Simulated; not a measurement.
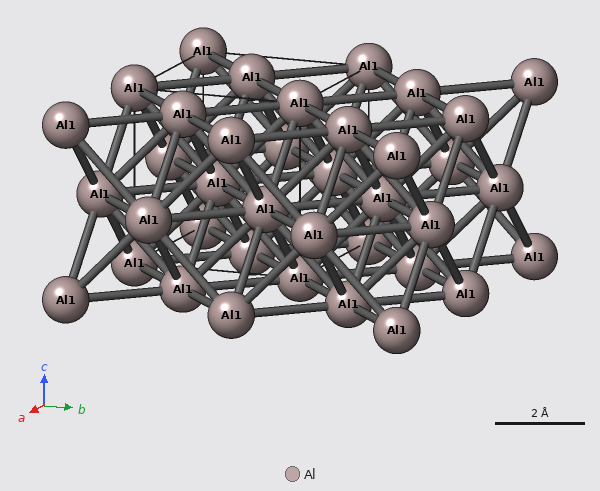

**Figure 1.** The structure as given in the input (ball-and-stick view of the cell 4 times as large as that of the calculation, set on its symmetry axes, repeated 2 × 2 × 1, seen slightly off an axis; atoms are numbered from 1 in the order of the input).

**Al: geometry relaxation**

- system: Al (1 atom in the cell)
- method: DFT PBE, scalar-relativistic, plane waves, PAW, no spin polarisation

The structure derives from a Materials Project entry. Figures and captions count atoms from 1; the log counts them from 0 in places.

### The program's output
```
Engine: dft, x86_64-unknown-linux-gnu
Pseudopotentials: kind: paw
Pseudopotential: Al, paw, valence charge 3, recommended cutoff 420 eV (normal), Al.paw
Functional definition: PBE
  parameter kappa = 0.804
  parameter beta = 0.06672455060314922
  exchange = pbe_x(kappa = kappa, mu = beta*pi^2/3)
  correlation = pbe_c(beta = beta)
Crystal: 1 atoms, lattice volume = 16.472 Å³
Basis set: ecut = 420 eV, 331 PW (Γ), exchange–correlation on 40×40×40 points (8 copies of the dense FFT grid, shifted against one another)
Bands: 6, of which v1, the nominal top of the filled ones, is band 2 counted from 1 (1 counted from 0)
Symmetry: 48 space group operations
Space group: Fm-3m (ITA 225), of the structure as read, at distance tolerance 2.5e-5 Å
k-points: 195 of 5832
Non-local potential: Al, projectors of the file, l = 0: 2, l = 1: 2, l = 2: 1
PAW form: soft (Blöchl's): semilocal exchange-correlation on the pseudo side does not see the compensation charge
PAW one-centre angular grid: Al, 110 points (default); XC on 64 Gauss nodes
Initial density: superposition of atomic densities (neutral atoms: chi_scale 0, normalization atom), corrected by the library's trained network
Initial wavefunctions: pseudopotential atomic-orbital guess
Functional: x = pbe(κ = 0.804, μ = 0.2195149727645171), c = pbe(β = 0.06672455060314922)
SCF iter   1: F=—  HF=-537.501040 eV  |F-HF|=—  |Δ(HF+E_count)|=         —  Δρ=4.68e-4  dr2=1.08e-5  ethr=1.77e-3  ⟨swp⟩=4.7  Hψ=9886  notcnv=0
preconditioner: auto → none  [metal: Δε(μ)=0.017 eV  Ē_g=13.198 eV  σ=0.100 eV  W_gap=0.09  n_scr=0 (ndim 8)  ℏωp=15.8 eV  f_vac=0.000  D(μ)=0.59/eV (n_scr^D=0)]
SCF iter   2: F=—  HF=-537.501083 eV  |F-HF|=—  |Δ(HF+E_count)|=   4.27e-5  Δρ=2.36e-4  dr2=2.50e-6  ethr=3.60e-7  ⟨swp⟩=2.0  Hψ=2985  notcnv=0
iter 3 did not close the SCF: its close was put off for the readings that it lacked (scf_convergence_deferred on its scf_iter line)
SCF iter   3: F=-537.501093 eV  HF=-537.501093 eV  |F-HF|=1.54e-9  |Δ(HF+E_count)|=   1.03e-5  Δρ=1.46e-5  dr2=2.99e-8  ethr=8.32e-8  ⟨swp⟩=2.0  Hψ=1366  notcnv=0
iter 4 did not close the SCF: its close was put off for the readings that it lacked (scf_convergence_deferred on its scf_iter line)
SCF iter   4: F=-537.501093 eV  HF=-537.501093 eV  |F-HF|=6.36e-10  |Δ(HF+E_count)|=   2.91e-9  Δρ=4.46e-6  dr2=3.36e-9  ethr=9.98e-10  ⟨swp⟩=1.0  Hψ=1076  notcnv=0
iter 5 did not close the SCF: its close was put off for the readings that it lacked (scf_convergence_deferred on its scf_iter line)
SCF iter   5: F=-537.501093 eV  HF=-537.501093 eV  |F-HF|=1.05e-11  |Δ(HF+E_count)|=  5.76e-10  Δρ=4.44e-7  dr2=3.73e-11  ethr=1.12e-10  ⟨swp⟩=1.0  Hψ=1076  notcnv=0
SCF iter   6: F=-537.501093 eV  HF=-537.501093 eV  |F-HF|=4.55e-13  |Δ(HF+E_count)|=  7.73e-12  Δρ=1.03e-7  dr2=2.04e-12  ethr=1.24e-12  ⟨swp⟩=4.1  Hψ=4480  notcnv=0
SCF 1 converged in 6 iterations: F = -537.501093 eV  dr2 = 2.04e-12
  greatest PAW one-centre occupation: 0.446 electrons in one spin orbital (limit 2), on the Al atom at site 0 (counted from 0), in its partial waves of l = 0
relax step   1: F+E_penalty+E_count = -537.50109287 eV  Δ(F+E_penalty+E_count) = +0.000e0 eV  max|allowed force component| = 0.000e0 eV/Å  Δτ_max = 0.0000 Å  P = +0.139 GPa  Ω = 16.472 Å³  (6 SCF iters, accepted)
Crystal: 1 atoms, lattice volume = 16.505 Å³
Initial density: handed on by an earlier stage of this run
Initial wavefunctions: those handed on with the density
iter 1 solved again at ethr=1.51e-8 eV; its pass at ethr=3.10e-3 eV (dr2=4.54e-7 eV) is discarded
SCF iter   1: F=—  HF=-537.501068 eV  |F-HF|=—  |Δ(HF+E_count)|=         —  Δρ=5.46e-5  dr2=4.98e-7  ethr=1.51e-8  ⟨swp⟩=2.6  Hψ=10947  notcnv=0
preconditioner: auto → none  [metal: Δε(μ)=0.016 eV  Ē_g=13.181 eV  σ=0.100 eV  W_gap=0.09  n_scr=0 (ndim 8)  ℏωp=15.8 eV  f_vac=0.000  D(μ)=0.58/eV (n_scr^D=0)]
SCF iter   2: F=—  HF=-537.501091 eV  |F-HF|=—  |Δ(HF+E_count)|=   2.32e-5  Δρ=2.67e-5  dr2=1.18e-7  ethr=1.51e-8  ⟨swp⟩=1.0  Hψ=1170  notcnv=0
SCF iter   3: F=-537.501091 eV  HF=-537.501091 eV  |F-HF|=2.97e-11  |Δ(HF+E_count)|=   1.41e-7  Δρ=5.03e-7  dr2=1.99e-11  ethr=1.62e-9  ⟨swp⟩=5.7  Hψ=3591  notcnv=0
SCF 2 converged in 3 iterations: F = -537.501091 eV  dr2 = 1.99e-11
relax step   2: F+E_penalty+E_count = -537.50109062 eV  Δ(F+E_penalty+E_count) = +2.249e-6 eV  max|allowed force component| = 0.000e0 eV/Å  Δτ_max = 0.0000 Å  P = -0.015 GPa  Ω = 16.505 Å³  energy of the carried Pulay correction = -1.501e-5 eV  (3 SCF iters, dr2 threshold 4.86e-8 eV, accepted)
Initial wavefunctions: pseudopotential atomic-orbital guess (no wavefunctions were taken with the density)
iter 1 solved again at ethr=4.05e-9 eV; its pass at ethr=3.10e-3 eV (dr2=1.21e-7 eV) is discarded
SCF iter   1: F=—  HF=-537.501083 eV  |F-HF|=—  |Δ(HF+E_count)|=         —  Δρ=2.10e-6  dr2=1.26e-10  ethr=4.05e-9  ⟨swp⟩=3.1  Hψ=13566  notcnv=0
SCF iter   2: F=—  HF=-537.501106 eV  |F-HF|=—  |Δ(HF+E_count)|=   2.36e-5  Δρ=8.76e-7  dr2=1.25e-11  ethr=4.19e-12  ⟨swp⟩=2.0  Hψ=1466  notcnv=0
SCF iter   3: F=-537.501106 eV  HF=-537.501106 eV  |F-HF|=1.63e-11  |Δ(HF+E_count)|=  1.27e-10  Δρ=3.01e-7  dr2=1.68e-12  ethr=1.00e-12  ⟨swp⟩=4.8  Hψ=4284  notcnv=0
SCF 3 converged in 3 iterations: F = -537.501106 eV  dr2 = 1.68e-12
relax step   3: F+E_penalty+E_count = -537.50110630 eV  Δ(F+E_penalty+E_count) = -1.569e-5 eV  max|allowed force component| = 0.000e0 eV/Å  Δτ_max = 0.0000 Å  P = -0.014 GPa  Ω = 16.505 Å³  stress off target by 1.36e-2 GPa  SCF on the basis re-selected at this cell (its energy is not comparable with the rows above)  (3 SCF iters)
```

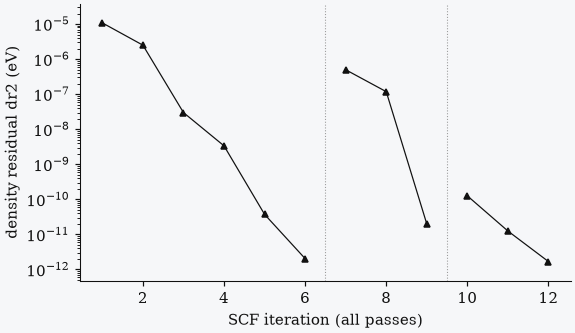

**Figure 2.** Convergence of the self-consistent field: density residual dr2 against the SCF iteration. The dotted lines part the SCF passes of the relaxation: geometry steps, rejected trials and re-solves on a re-selected basis. The passes take 6, 3 and 3 iterations.

```
basis re-selected at this cell: Δ(F+E_penalty+E_count) = -1.569e-5 eV, ΔP = +0.001 GPa vs the last step (what re-selecting the basis moved, of the pressure what is left beyond the Pulay correction that the steps carried, after the strain that the cell walked since its last selection, with what the two solves' SCF thresholds leave and, on support functions, any second-order correction that the steps lacked; it is no measure of the basis error at this ecutwfc). This SCF's stress stands 1.36e-2 GPa from its target on what of the cell is left free (relax.cell.stress_tol is 5.00e-2 GPa) and its largest allowed force component is 0.00e0 eV/Å (relax.f_tol is 5.00e-3 eV/Å): within both
SCF converged after 3 iterations
Free energy (F): -537.501106 eV
Harris-Foulkes:  -537.501106 eV  (|F-HF|=1.63e-11)
Internal energy: -537.498184 eV  (E = F + TS)
E sigma→0 (E₀):  -537.499645 eV
Entropy (-TS):   -0.002922 eV (-2.922 meV/atom)
Fermi energy:    7.930621 eV
--- Per-component energies (eV) ---
  E_band       = 10.566243
  E_kinetic    = 22.764547
  E_local      = 9.891299  (includes V_loc(G=0)·N_el)
  E_nonlocal   = 10.314380
  E_hartree    = 0.104144
  E_xc         = -39.729067
  E_vxc        = -28.953557  (∫ρ·V_xc dr)
  E_paw        = -467.335416  (= ΣΔE_a)
  E_vpaw       = -3.658711  (= ΣTr[D̂ρ^β])
  E_aug_tail   = -0.000002  (compensation charges beyond the density's cutoff)
  E_ewald      = -73.508069
  E_smearing   = -0.002922  (= −TS)
  E_closure    = 0.000000  (closes the sum)
  Σ components = -537.501106   (vs F -537.501106, Δ=0.00e0)
--- Forces (eV/Å), atoms counted from 1 ---
  atom   1  Al    -0.00000000    -0.00000000    -0.00000000
  max |Σ_I F_I| component: 1.44e-32 eV/Å
--- Stress (GPa, compression-positive) ---
       -0.013620       0.000000       0.000000
       -0.000000      -0.013620       0.000000
        0.000000       0.000000      -0.013620
  P = ⅓ Tr σ = -0.0136 GPa (-0.136 kbar)
--- Band table (eV; the first three rows and the last of 195) ---
  k-point 0: bands = ["-3.1838", "20.4616", "20.4616", "20.4616", "22.0535", "22.0535"]
  k-point 1: bands = ["-3.1000", "18.9896", "20.1715", "20.1715", "22.4725", "22.4725"]
  k-point 2: bands = ["-2.8487", "16.7893", "19.6798", "19.6798", "22.6739", "23.3206"]
  k-point 194: bands = ["6.6607", "7.5837", "7.9297", "9.2733", "22.3589", "23.7317"]
--- Relaxed structure (2 steps of the walk, 2 accepted, 1 SCFs on fresh bases) ---
  F+E_penalty+E_count = -537.50110630 eV   max|allowed force component| = 0.000e0 eV/Å   (the final SCF, on the basis selected at the relaxed cell)
  cell:  # Å, volume = 16.5047 Å³
    - [1.019074406579118e-34, 2.0208104481622513, 2.0208104481622513]
    - [2.0208104481622513, 6.140321375579255e-35, 2.0208104481622513]
    - [2.0208104481622513, 2.0208104481622513, 2.6521809507161614e-34]
  atoms:
    - { symbol: Al, position: [0.0, 0.0, 0.0] }
```

### Trajectory as extended XYZ (Å, eV, eV/Å), 3 frames, from step=1 to step=3
```
1
Lattice="0.0000 2.0195 2.0195 2.0195 0.0000 2.0195 2.0195 2.0195 0.0000" Properties=species:S:1:pos:R:3:forces:R:3 step=1 energy=-537.50109 pressure_GPa=0.14
Al    0.0000    0.0000    0.0000    0.0000   0.0000   0.0000
1
Lattice="0.0000 2.0208 2.0208 2.0208 0.0000 2.0208 2.0208 2.0208 0.0000" Properties=species:S:1:pos:R:3:forces:R:3 step=2 energy=-537.50109 pressure_GPa=-0.02
Al    0.0000    0.0000    0.0000    0.0000   0.0000   0.0000
1
Lattice="0.0000 2.0208 2.0208 2.0208 0.0000 2.0208 2.0208 2.0208 0.0000" Properties=species:S:1:pos:R:3:forces:R:3 step=3 energy=-537.50111 pressure_GPa=-0.01
Al    0.0000    0.0000    0.0000    0.0000   0.0000   0.0000
```

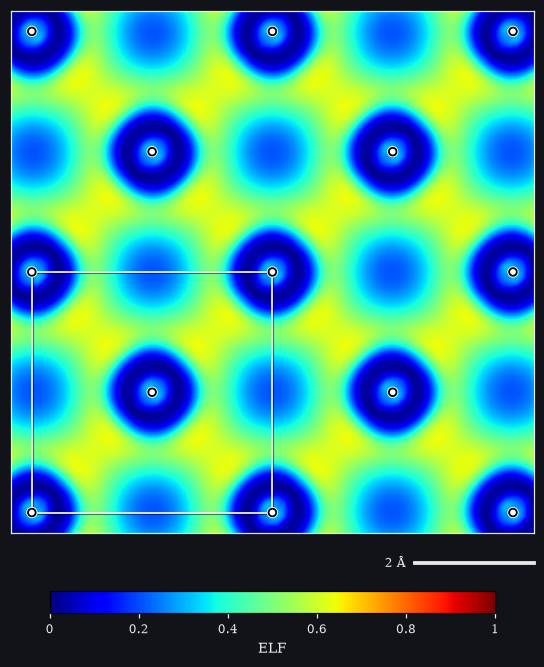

**Figure 3.** Electron localisation function on the (001) plane of the conventional cell. Circles mark the nuclei in the plane (Al). Atoms in the plane: Al. Al–Al (2.86 Å): the ELF is about 0.60 at the midpoint (nearly free electrons, as in a simple metal). The plotted fields are those of the smooth pseudo-waves, so they aren't physical inside the PAW spheres.

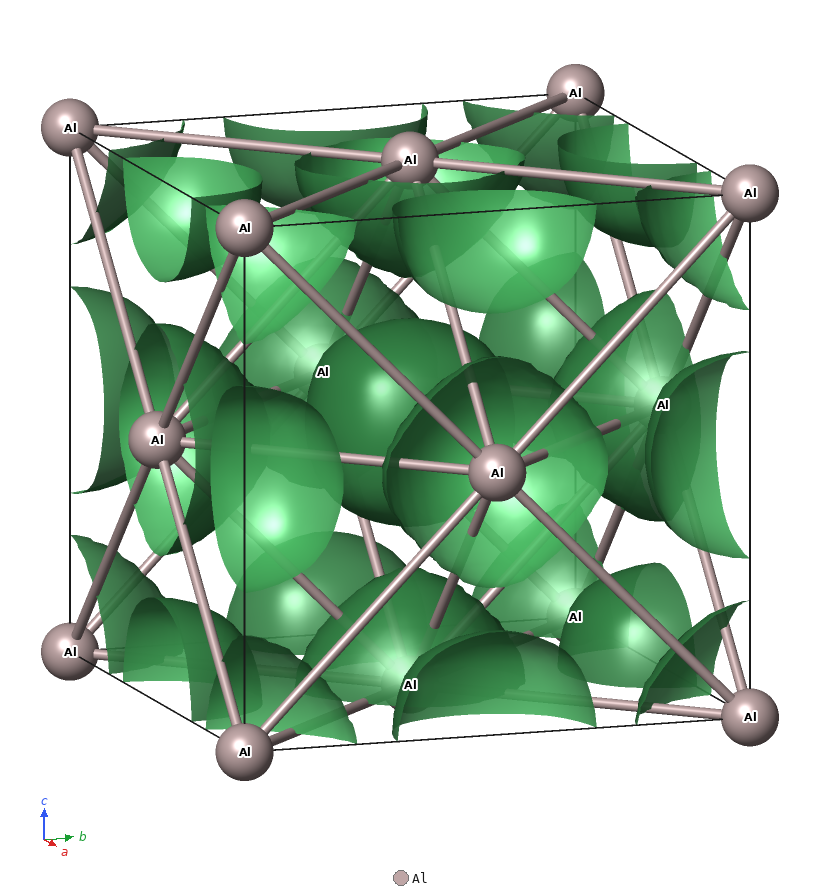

**Figure 4.** Isosurface of the ELF at 0.45 (green), seen slightly off an axis. Core shells and regions of very low density are left out. Sticks mark near contacts. The outline is the cell set on symmetry axes. The ELF exceeds this value in one network that runs through the whole crystal, counted in one cell of 4 atoms. Along the contacts the grid gives the following. Al–Al (2.86 Å): the ELF is about 0.60 at the midpoint (nearly free electrons, as in a simple metal).

The run was set up as follows.

### Input
```yaml
crystal:
  lattice:
    - [0.0, 2.01946485, 2.01946485]
    - [2.01946485, 0.0, 2.01946485]
    - [2.01946485, 2.01946485, 0.0]
  atoms:
    - { symbol: Al, position: [0.0, 0.0, 0.0] }
basis:
  ecutwfc: 420
kpoints:
  mp_grid: { grid: [18, 18, 18] }
hamiltonian:
  xc: pbe
scf:
  occupations: { method: gaussian, width: 0.1 }
output:
  forces: true
  stress: true
  eigenvalues: true
  write_density: true
  write_potential: true
  elf: true
  volumetric_format: npy
relax:
  adjacent_minimum: "off"
  f_tol: 0.005
  max_steps: 80
  cell: { stress_tol: 0.05 }
```

Launched with:
```bash
dft run input.yaml --threads 4 --pin off --max-ram 8192MiB --backend cpu --events-out ev --progress --plain --runs-dir out
```

### Key numbers

| quantity | value |
| --- | --- |
| outcome | converged |
| space group (tolerance 0.01 Å) | Fm-3m (225) |
| electrons treated | 3 |
| free energy | −537.5011 eV |
| Fermi energy | 7.931 eV |
| gap on the k-point mesh | none (metallic) |
| pressure | −0.01 GPa |
| final volume | 16.50 Å³ |
| largest force (length of the vector) at the end | under 0.001 eV/Å |
| final cell | a = 2.858 Å, b = 2.858 Å, c = 2.858 Å, α = 60.00°, β = 60.00°, γ = 60.00° |
| hardware | 4 threads of Intel Xeon (Sapphire Rapids), 32 GiB of memory available, shared host |
| wall time | 0.9 s (CPU time 2.7 s) |
| peak memory | 0.37 GiB |
